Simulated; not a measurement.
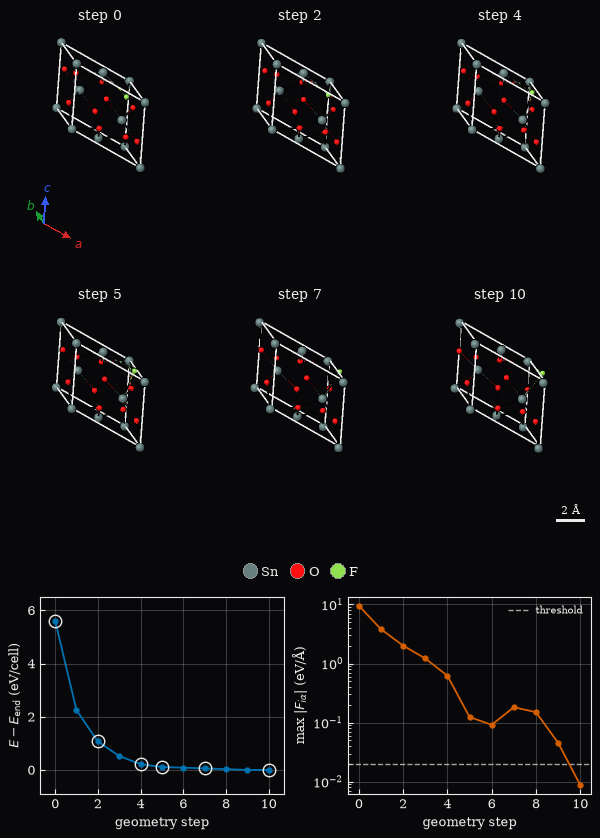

Frames of a relaxation of a defect cell of composition Sn$_{4}$O$_{8}$F (cell charge −1), marked on the history of the run. Style: ball-and-stick. Shown: the cell of the calculation, slightly off an axis.

Case: F interstitial, charge -1, atoms relaxed.

Computed with DFT PBE, scalar-relativistic, plane waves, PAW.

The input:
```yaml
crystal:
  lattice:
    - [0.0, 4.8271903452, -3.2381522545]
    - [0.0, -4.8271903452, -3.2381522545]
    - [-4.8271903452, 0.0, 3.2381522545]
  atoms:
    - { symbol: Sn, position: [0.25, 0.75, 0.5] }
    - { symbol: Sn, position: [0.75, 0.25, 0.5] }
    - { symbol: Sn, position: [0.0, 0.0, 0.0] }
    - { symbol: Sn, position: [0.5, 0.5, 0.0] }
    - { symbol: O, position: [0.5565765234, 0.75, 0.8065765234] }
    - { symbol: O, position: [0.0565765234, 0.25, 0.8065765234] }
    - { symbol: O, position: [0.9434234766, 0.75, 0.1934234766] }
    - { symbol: O, position: [0.4434234766, 0.25, 0.1934234766] }
    - { symbol: O, position: [0.5, 0.1934234766, 0.6934234766] }
    - { symbol: O, position: [0.0, 0.6934234766, 0.6934234766] }
    - { symbol: O, position: [0.5, 0.8065765234, 0.3065765234] }
    - { symbol: O, position: [0.0, 0.3065765234, 0.3065765234] }
    - { symbol: F, position: [0.851703637, 0.4991066972, 0.833723084] }
total_charge: -1
basis:
  ecutwfc: 420
  xc_grid: 2
kpoints:
  mp_grid: { grid: [3, 3, 3], shift: [0.0, 0.0, 0.0] }
hamiltonian:
  xc: pbe
scf:
  occupations: { method: gaussian, width: 0.02 }
output:
  forces: true
  stress: false
  eigenvalues: true
  write_density: true
  write_potential: true
  elf: true
  volumetric_format: npy
relax:
  adjacent_minimum: "off"
  f_tol: 0.02
  max_steps: 60
```

Run as
```bash
dft run input.yaml --threads 4 --pin off --max-ram 10240MiB --backend cpu --events-out ev --progress --plain --runs-dir out
```

> What happens along the run?

Over 10 geometry steps the energy falls by 5.612 eV per cell of the calculation. The largest force component goes from 9.5 to 0.0088 eV/Å. The atom that moves furthest is F13 (1.21 Å roughly along [2 1 1]). Largest moves by element: F 1.21 Å, O 0.49 Å, Sn 0.20 Å. The lattice vectors keep their values. Near-neighbour distances that change, for instance: Sn4–F13 3.586 → 2.459 Å, Sn4–F13 (another image) 2.519 → 3.513 Å, Sn1–F13 3.294 → 2.454 Å, Sn2–F13 1.762 → 2.463 Å. Among the angles between lasting bonds that change: Sn2–F13–Sn3 126.9° → 95.2°, O6–Sn4–O11 90.0° → 112.0°, O7–Sn4–O11 90.0° → 74.9°. From step 0 to 2: O7 moves most (0.39 Å), energy −4.541 eV per cell of the calculation. From step 2 to 4: F13 moves most (0.39 Å), energy −0.853 eV per cell of the calculation. From step 4 to 5: F13 moves most (0.20 Å), energy −0.108 eV per cell of the calculation. From step 5 to 7: F13 moves most (0.40 Å), energy −50.9 meV per cell of the calculation. From step 7 to 10: F13 moves most (0.38 Å), energy −58.6 meV per cell of the calculation.

Limits of the set-up: the periodic images lie only 5.8 Å apart, so the values are limited by the cell's size; the cell is charged, on a uniform background, and energies carry no finite-size correction.

A run of the PBE relaxation behind this (13 atoms in its input) took 60 s of wall time on 4 threads of Intel Xeon Platinum 8488C (Sapphire Rapids), with a peak memory of 0.65 GiB. The host was shared, and the program was a development build.
